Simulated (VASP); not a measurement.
# PtS: one change and its effect

System: PtS (P4₂/mmc, 4 atoms in the cell).
Method of run A: Kohn-Sham DFT of a periodic cell, PBEsol, VASP PAW PBE potentials, recommended, no spin polarisation (VASP 6.6.1).

The structure derives from a Materials Project entry. 

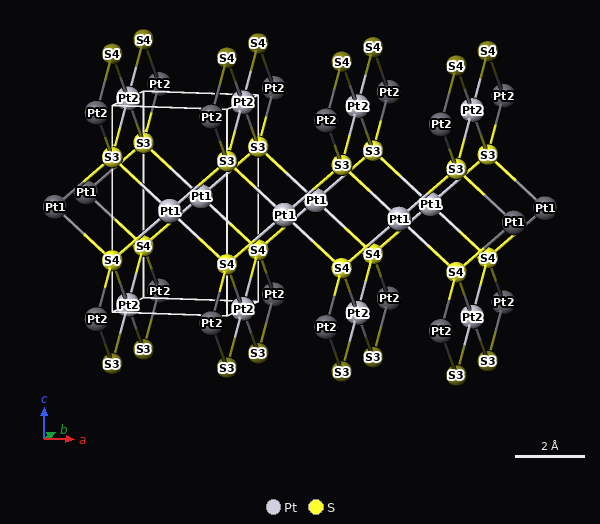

**Figure 1.** The input geometry (ball-and-stick view of the cell of the calculation, repeated 3 × 1 × 1, seen slightly off an axis; neighbours outside the cell are drawn fainter; atoms are numbered from 1 in the order of the input). Near neighbours in the crystal (not all of them lie inside the picture): Pt has 4 S at 2.32 Å; S has 4 Pt at 2.32 Å.

## INCAR, run A
```
SYSTEM = PtS
  PREC = Accurate
  ENCUT = 600
  EDIFF = 1E-7
  ISMEAR = 0
  SIGMA = 0.02
  LREAL = .False.
  LASPH = .True.
  NELM = 60
  ALGO = Normal
  ISIF = 3
  LWAVE = .False.
  LCHARG = .False.
  GGA = PS
  IBRION = 2
  NSW = 90
  EDIFFG = -0.005
```

## KPOINTS, run A
```
regular mesh
0
Gamma
  10 10 6
  0 0 0
```

## POSCAR, run A
```
PtS
1.0
    3.4944617300      0.0000000000      0.0000000000
    0.0000000000      3.4944617300      0.0000000000
    0.0000000000      0.0000000000      6.1162938900
Pt S
2 2
Direct
    0.5000000000      0.0000000000      0.5000000000
    0.0000000000      0.5000000000      0.0000000000
    0.0000000000      0.0000000000      0.7500000000
    0.0000000000      0.0000000000      0.2500000000
```

Launched with:
```bash
cat potpaw_PBE.64/Pt/POTCAR potpaw_PBE.64/S/POTCAR > POTCAR
mpirun -np 1 vasp_std > vasp.out
```

Hardware: 1 thread of Intel Xeon (Sapphire Rapids), 64 GiB of memory available, shared host.

## OSZICAR and lines of OUTCAR (run A)
```
N       E                     dE             d eps       ncg     rms          rms(c)
DAV:   1     0.196468365392E+03    0.19647E+03   -0.16818E+04  3360   0.164E+03
DAV:   2    -0.144159372081E+02   -0.21088E+03   -0.20016E+03  4028   0.295E+02
DAV:   3    -0.253803044895E+02   -0.10964E+02   -0.10684E+02  4116   0.662E+01
DAV:   4    -0.256040471220E+02   -0.22374E+00   -0.22335E+00  3892   0.103E+01
DAV:   5    -0.256093640616E+02   -0.53169E-02   -0.53150E-02  4064   0.152E+00    0.203E+01
DAV:   6    -0.246013729011E+02    0.10080E+01   -0.41312E+00  3504   0.170E+01    0.105E+01
DAV:   7    -0.244973414063E+02    0.10403E+00   -0.34610E-01  3612   0.537E+00    0.499E+00
[...]
   6 F= -.24484766E+02 E0= -.24484766E+02  d E =-.988509E-05
       N       E                     dE             d eps       ncg     rms          rms(c)
DAV:   1    -0.244848382487E+02   -0.72185E-04   -0.23822E-03  3376   0.361E-01    0.487E-02
DAV:   2    -0.244847810593E+02    0.57189E-04   -0.16884E-04  3504   0.116E-01    0.197E-02
DAV:   3    -0.244847741734E+02    0.68859E-05   -0.93846E-06  4008   0.213E-02    0.104E-02
DAV:   4    -0.244847730010E+02    0.11724E-05   -0.62229E-06  3984   0.142E-02    0.648E-03
DAV:   5    -0.244847733082E+02   -0.30717E-06   -0.38398E-07  3440   0.486E-03    0.294E-03
DAV:   6    -0.244847735346E+02   -0.22638E-06   -0.12076E-07  1844   0.288E-03    0.500E-04
DAV:   7    -0.244847735230E+02    0.11607E-07   -0.28168E-08  1752   0.992E-04
   7 F= -.24484774E+02 E0= -.24484774E+02  d E =-.751156E-05
[... from OUTCAR:]
  free energy    TOTEN  =       -24.48477352 eV
  energy without entropy =      -24.48477352  energy(sigma->0) =      -24.48477352
 E-fermi :   6.9280     XC(G=0): -11.1342     alpha+bet :-12.4313
  free  energy   TOTEN  =       -24.4847735230 eV
  energy  without entropy=      -24.4847735230  energy(sigma->0) =      -24.48477352
```

The input of run B differs as follows (lines with − go, lines with + come):
```diff
-  ENCUT = 600
+  ENCUT = 300
```

Predict how the results change.

The free energy of run B is 2.1 meV per atom lower, which measures how much it depends on this numerical setting. The volume per atom goes from 18.31 to 18.23 Å³. The SCF takes 55 iterations over all geometry steps against 60. On the same kind of shared host run B took about 0.39 times as long.

## OSZICAR and lines of OUTCAR (run B)
```
N       E                     dE             d eps       ncg     rms          rms(c)
DAV:   1     0.123435136591E+03    0.12344E+03   -0.11168E+04  3360   0.933E+02
DAV:   2    -0.193139260382E+02   -0.14275E+03   -0.13519E+03  4272   0.222E+02
DAV:   3    -0.254865429626E+02   -0.61726E+01   -0.60677E+01  4024   0.482E+01
DAV:   4    -0.255952251248E+02   -0.10868E+00   -0.10849E+00  3924   0.697E+00
DAV:   5    -0.255979066651E+02   -0.26815E-02   -0.26809E-02  4048   0.100E+00    0.203E+01
DAV:   6    -0.245983913482E+02    0.99952E+00   -0.40935E+00  3472   0.168E+01    0.105E+01
DAV:   7    -0.244984806936E+02    0.99911E-01   -0.34426E-01  3556   0.529E+00    0.500E+00
[...]
DAV:   6    -0.244931539198E+02   -0.28169E-07   -0.22665E-07  2492   0.377E-03
   5 F= -.24493154E+02 E0= -.24493154E+02  d E =-.130600E-03
       N       E                     dE             d eps       ncg     rms          rms(c)
DAV:   1    -0.244934711789E+02   -0.31729E-03   -0.18285E-02  3368   0.941E-01    0.917E-02
DAV:   2    -0.244932531327E+02    0.21805E-03   -0.54518E-04  3748   0.194E-01    0.430E-02
DAV:   3    -0.244932030587E+02    0.50074E-04   -0.60926E-05  4036   0.526E-02    0.209E-02
DAV:   4    -0.244931940616E+02    0.89971E-05   -0.26127E-05  4004   0.329E-02    0.125E-02
DAV:   5    -0.244931947433E+02   -0.68166E-06   -0.20556E-06  3672   0.912E-03    0.275E-03
DAV:   6    -0.244931947725E+02   -0.29243E-07   -0.27157E-07  2824   0.407E-03
   6 F= -.24493195E+02 E0= -.24493195E+02  d E =-.171453E-03
[... from OUTCAR:]
  free energy    TOTEN  =       -24.49319477 eV
  energy without entropy =      -24.49319477  energy(sigma->0) =      -24.49319477
 E-fermi :   7.0049     XC(G=0): -11.1597     alpha+bet :-12.4890
  free  energy   TOTEN  =       -24.4931947725 eV
  energy  without entropy=      -24.4931947725  energy(sigma->0) =      -24.49319477
```

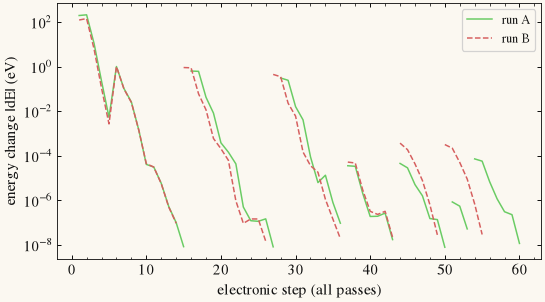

**Figure 2.** Convergence of the two runs: energy change |dE| against the electronic step. A break in a curve parts two SCF passes. Run A takes 60 steps in all, and run B takes 55.

## The two runs side by side

```tsv
quantity	run A	run B
outcome	converged	converged
free energy per atom (eV)	−6.1212	−6.1233
gap on the mesh (eV)	0.46	0.47
pressure (GPa)	0.00	0.03
volume per atom (Å³)	18.31	18.23
largest force (eV/Å)	0.000	0.000
SCF iterations	60	55
irreducible k-points	84	84
```

For both runs: Spin–orbit coupling is left out, which matters for Pt.

Run times: of two timed runs behind this (PBEsol cell relaxation; inputs of 4 atoms), the shorter took 1.8 min of wall time and the longer 4.7 min, on one MPI rank of Intel Xeon Platinum 8488C (Sapphire Rapids). The machines were shared, so the times are rough.
